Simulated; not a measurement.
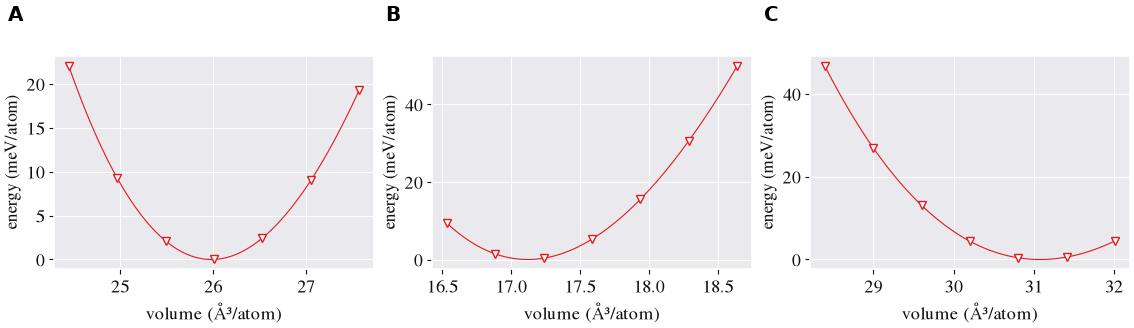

Each panel shows the energy against volume for one of these solids: Sb, R-3m (No. 166); TiAu, P-6m2 (No. 187); TiTeSe, P3m1 (No. 156).

Computed with an electronic-structure code: plane-wave DFT, no spin polarisation; energies at scaled volumes of the given cell, shape and fractions fixed, counted from the fit's minimum, third-order Birch-Murnaghan fit. Level: r2SCAN.

Match the panels to the solids.

A is TiTeSe (energy from 0.01 meV/atom to 22.06 meV/atom, V0 25.98 Å³/atom, B0 70.6 GPa); B is TiAu (energy from 0.34 meV/atom to 50.01 meV/atom, V0 17.12 Å³/atom, B0 140 GPa); C is Sb (energy from 0.40 meV/atom to 46.80 meV/atom, V0 31.08 Å³/atom, B0 54.4 GPa).

For Sb, limits of the calculation: the atomic fractions, and in a volume scan the shape, are frozen while scaling, which makes layered, chain and framework solids too stiff.

For TiAu, limits of the calculation: spin-orbit coupling left out, heavy elements; the atomic fractions, and in a volume scan the shape, are frozen while scaling, which makes layered, chain and framework solids too stiff.

For TiTeSe, limits of the calculation: the atomic fractions, and in a volume scan the shape, are frozen while scaling, which makes layered, chain and framework solids too stiff.

Cost: 3 timed runs behind this (r2SCAN equation of state; inputs of 2 to 3 atoms) took 50 to 66 s of wall time each, on 2 threads of various Arm Neoverse processors. The hosts were shared, so the times are rough. The program was a development build.
